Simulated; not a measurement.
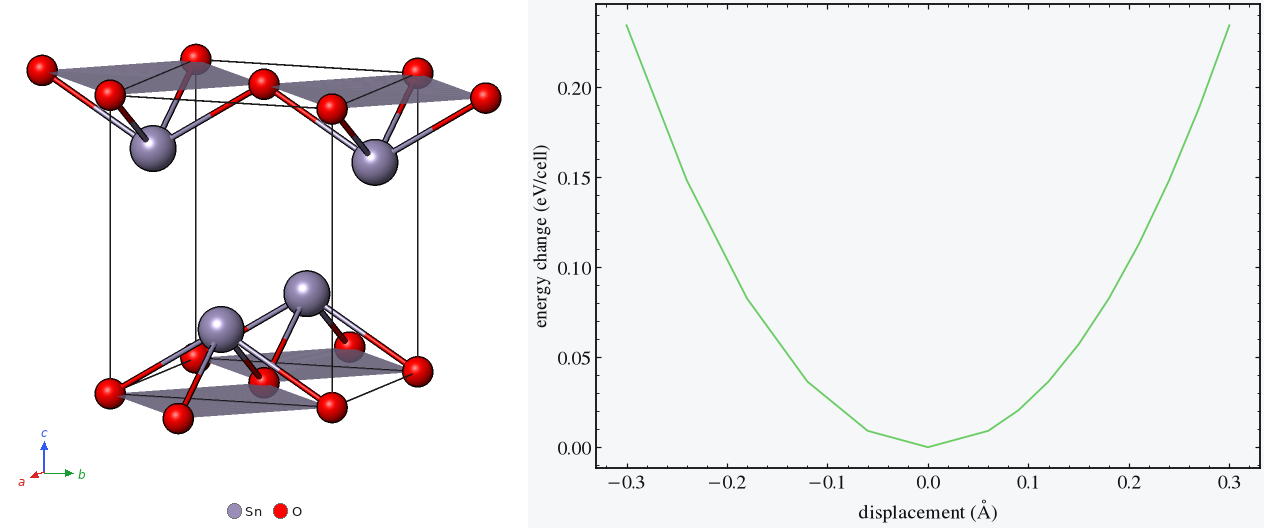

The figure shows the energy change against displacement for SnO, space group P4/nmm (No. 129). The cell is drawn beside the plot.

Starting cell:
```
CELL_PARAMETERS angstrom
3.80200 0.00000 0.00000
0.00000 3.80200 0.00000
0.00000 0.00000 4.83600
ATOMIC_POSITIONS crystal
Sn 0.00000 0.50000 0.23850
Sn 0.50000 0.00000 0.76150
O 0.00000 0.00000 0.00000
O 0.50000 0.50000 0.00000
```

How it was computed, with an electronic-structure code: one atom of a crystal moved along a line, all else fixed, by plane-wave density functional theory with PAW datasets, free energies less that of the undisturbed cell; scalar-relativistic. Level: PBE with D3(BJ), no spin polarisation.

- wave cutoff: 420 eV
- k mesh: 12×12×10
- occupations: Gaussian
- smearing width: 0.15 eV
- k shift: (0, 0, 0) (mesh steps)
- start: as given
- moved atom: 1
- direction: (0.7071, −0.7071, 0) (Cartesian unit vector)

The points at displacement −0.24, −0.12, 0.06, 0.18 and 0.3 follow from computed ones by symmetry.

> Does the undistorted structure sit at the bottom of the curve?

Yes: the energy rises on both sides of the starting structure, which is therefore a minimum along this path.

> What does the calculation give for the harmonic force constant k (E = k x²/2 near the start)?

5.03 eV/Å².

Note: reference crystal is not relaxed.

The computed values:

```tsv
displacement (Å)	energy change (eV/cell)
-0.30	0.2345
-0.24	0.1483
-0.18	0.0826
-0.12	0.0365
-0.06	0.0091
0.00	0.0000
0.06	0.0091
0.09	0.0205
0.12	0.0365
0.15	0.0572
0.18	0.0826
0.21	0.1130
0.24	0.1483
0.27	0.1888
0.30	0.2345
```

Timing: 10 of the runs behind this (PBE+D3(BJ) single point; inputs of 4 atoms) took 3.3 to 17 s of wall time each (median 12 s), on 2 threads of AMD EPYC 9R45 (Zen 5). Launch command: `dft run input.yaml --threads 2 --pin off --max-ram 5120MiB --backend cpu --events-out ev --progress --plain --runs-dir out`. The hosts were shared, and the program was a development build.
